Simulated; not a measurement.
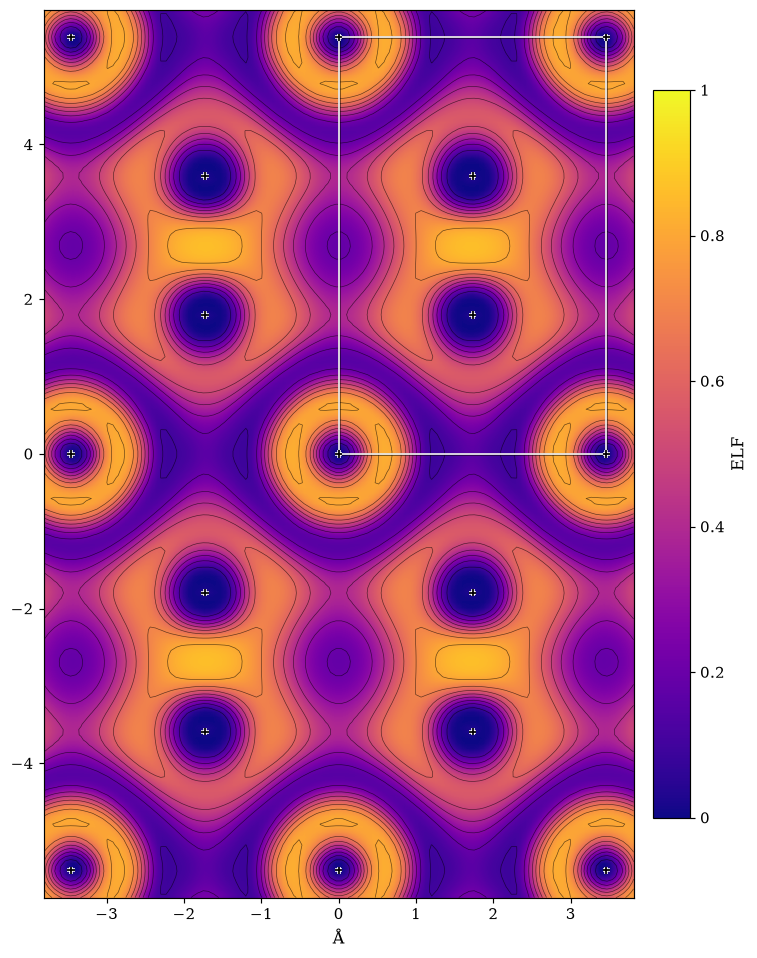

The electron localisation function on a plane through atoms (crosses mark nuclei in the plane).

These are results of an electronic-structure code, DFT PBE, scalar-relativistic, plane waves, PAW, not measurements.

Candidates:
A. BN, a = 2.55 Å, b = 2.55 Å, c = 4.22 Å, α = 90.00°, β = 90.00°, γ = 120.00°. Space group P6₃mc; a cell that goes back to a database of computed crystals (as listed there, or changed since), not necessarily the ambient phase.
B. ZrB$_{2}$, a = 3.11 Å, b = 3.11 Å, c = 3.46 Å, α = 90.00°, β = 90.00°, γ = 120.00°. Space group P6/mmm; changed on purpose from its base cell (volume × 0.94, shape and atoms relaxed); computed pressure about 17 GPa in this cell.
C. AlGaN$_{2}$, a = 3.17 Å, b = 3.17 Å, c = 4.46 Å, α = 90.00°, β = 90.00°, γ = 90.00°. Space group P-4m2; a cell that goes back to a database of computed crystals (as listed there, or changed since), not necessarily the ambient phase.

### Which system is this?

Candidate B: ZrB$_{2}$ on the (110) plane of the conventional cell, which holds Zr and B. B–B (1.80 Å): the ELF peaks at about 0.85 between the atoms. Zr–B (2.49 Å): the ELF peaks at about 0.60 in the valence shell of B, 0.8 Å from its nucleus, and is about 0.15 at the midpoint.

Wall-clock times: PBE fixed-volume relaxation (3 atoms), 17 s; PBE single point (2 runs, 4 atoms), 36 to 50 s each. They ran on one thread of Arm Neoverse V2. Launch command: `dft run input.yaml --threads 1 --pin off --max-ram 2560MiB --backend cpu --events-out ev --progress --plain --runs-dir out`. Each time covers all that its run computed. The hosts were shared, and the program was a development build.
